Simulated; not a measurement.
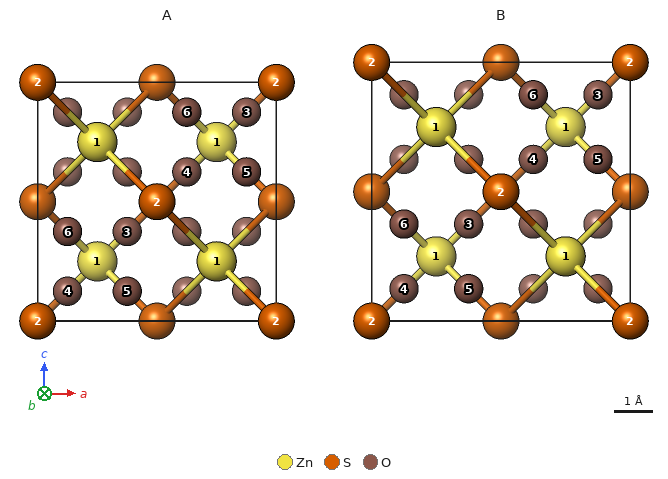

Two geometries of a crystal of ZnSO₄ (a generated structure, set up in F-43m) (coarse preliminary run), drawn at one scale. One is the start of a relaxation, the other its converged end. A ball-and-stick model of the conventional cell (4 times the calculation's cell), seen along the b axis. Lengths and directions refer to the drawn axes.

Theory: DFT PBE, scalar-relativistic, plane waves, PAW. Settings: plane-wave cutoff 420 eV; k-point mesh 4 × 4 × 4; occupations gaussian; smearing width 0.1 eV; collinear spin; cell and atoms relaxed; force threshold 0.04 eV/Å; at most 70 steps.

**Which one is relaxed?**

Structure A is the relaxed one. After 5 accepted moves (7 points after the start) the energy has fallen by 0.525 eV per cell of the calculation. The largest force component goes from 0.053 to 0.0022 eV/Å. The pressure goes from −6.51 to 0.01 GPa. At 2 points the geometry stayed and the basis and grid were re-selected for the new cell (energy shift of 26.0 meV per cell of the calculation at most each time). The atoms keep their places relative to the cell (all moves are under 0.005 Å). The volume changes by −21.4 %, with a = b = c 6.898 → 6.366 Å (−7.7 %). Among the contacts that change: Zn1–S2 2.987 → 2.757 Å. The space group stays F-43m (No. 216). The run may lie on a higher electronic state than the lowest, so the end point isn't shown to be the ground-state structure.

The PBE cell relaxation behind this (6 atoms in its input) needed 64 s on one thread of Arm Neoverse V2, with a peak memory of 0.39 GiB. The command was `dft run input.yaml --threads 1 --pin off --max-ram 2560MiB --backend cpu --events-out ev --progress --plain --runs-dir out`. The host was shared, and the program was a development build.
